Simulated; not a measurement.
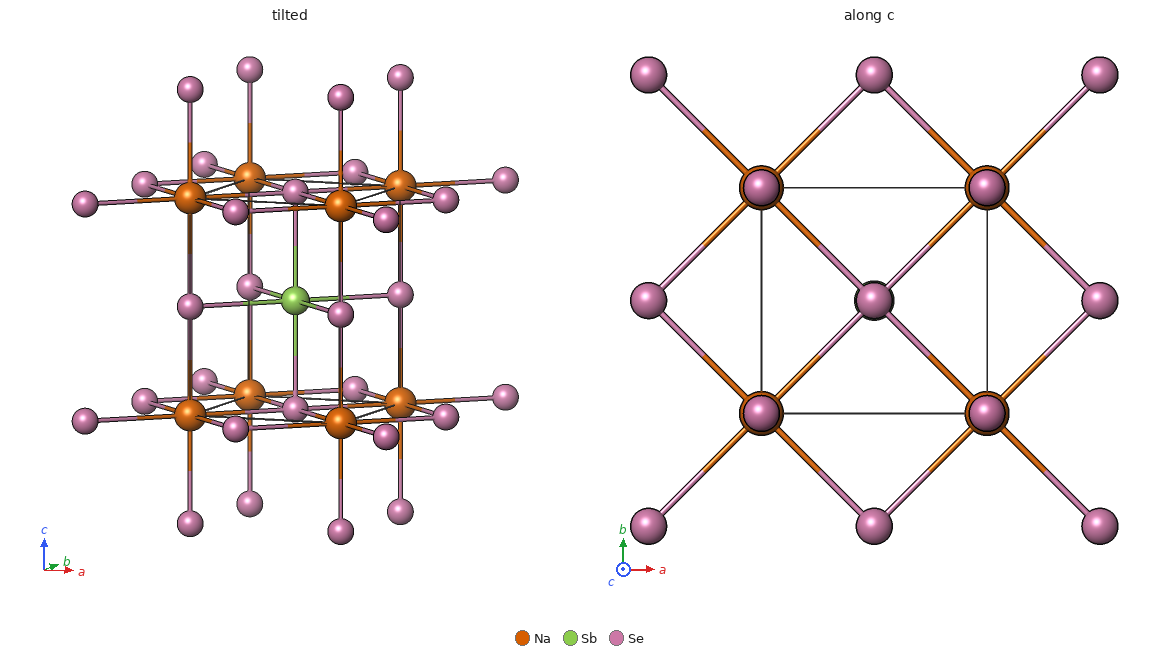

Drawn in the ball-and-stick manner and seen slightly off an axis and along the c axis. The conventional unit cell is outlined; an atom on or near a face, edge or corner is repeated at each equivalent position. Some atoms of the next cells are drawn as well.

The composition is NaSbSe₂.

To which atoms is each Sb bonded?

Answer. Six Se in an octahedral arrangement.

What is Na bonded to?

Answer. Each Na has six Se in an octahedral arrangement.

In how many dimensions do the bonds extend?

Answer. The bonds build a three-dimensional framework.

Source of the structure: a structure listed in the Materials Project. It was relaxed at fixed volume with DFT r2SCAN, scalar-relativistic, plane waves, PAW.

The r2SCAN fixed-volume relaxation behind this (4 atoms in its input) took 2.2 min of wall time on one thread of Arm Neoverse V2. The host was shared with other jobs. The program was a development build.
